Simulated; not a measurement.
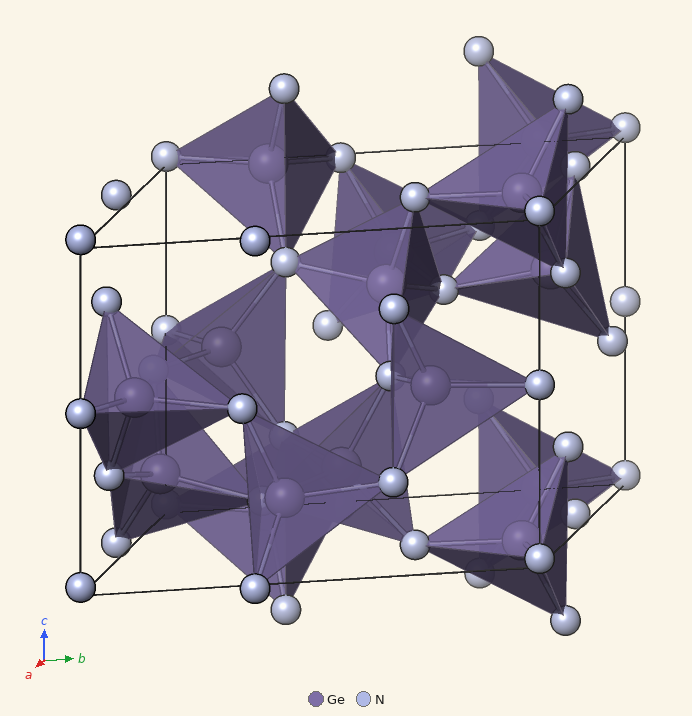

The crystal in a polyhedral representation, seen slightly off an axis. The wireframe shows the conventional unit cell. Some atoms of the next cells are drawn as well.

Ge3N4, space group P31c (No. 159), a = 8.215 Å, b = 8.215 Å, c = 5.940 Å, α = 90.00°, β = 90.00°, γ = 120.00°. Provenance: a structure listed in the Materials Project. Earlier steps of the study may have refined or changed the cell and positions. It went into a calculation with the program.

This one geometry was computed with an electronic-structure code (DFT, plane waves, PAW) at five levels of theory: PBE0, HSE06, PBE with spin-orbit coupling, r2SCAN and PBE. It was relaxed beforehand with r2SCAN.

> Which level gives the highest pressure at this volume, and what does that say about its equilibrium volume?

Highest: PBE with spin-orbit coupling (6.3 GPa) and PBE (6.4 GPa), which points to the largest equilibrium volume. Lowest, with the smallest volume: PBE0 (-0.8 GPa) and HSE06 (-0.7 GPa). Levels within 0.5 GPa of each other can't be told apart.

> How does the band gap change with the level of theory?

PBE: a gap of 2.30 eV, indirect; PBE with spin-orbit coupling: a gap of 2.30 eV, indirect; r2SCAN: a gap of 2.77 eV, indirect; HSE06: a gap of 3.80 eV, indirect; PBE0: a gap of 4.52 eV, indirect.

> Collect the results in a table.

| level | cutoff (eV) | k-mesh of the run's cell | gap (eV) | pressure (GPa) |
| --- | --- | --- | --- | --- |
| PBE0 | 420 | 3×3×4 | 4.52 | -0.8 |
| HSE06 | 420 | 3×3×4 | 3.80 | -0.7 |
| PBE with spin-orbit coupling | 420 | 6×6×4 | 2.30 | 6.3 |
| r2SCAN | 500 | 6×6×4 | 2.77 | 0.0 |
| PBE | 420 | 6×6×4 | 2.30 | 6.4 |

Gaps are taken on the k-mesh, the band path or extra points of each run.

Run times: 5 timed runs behind this (inputs of 28 atoms) took 5.9 s to 3.3 min of wall time each (median 15 s), on one NVIDIA H100 GPU, with 4 threads of AMD EPYC 7R13 (Zen 3). Among them: r2SCAN single point, 5.9 s; PBE band structure, 8.2 s; HSE06 single point, 2.7 min; PBE0 single point, 3.3 min. Each time covers all that its run computed. The hosts were shared, and the program was a development build.
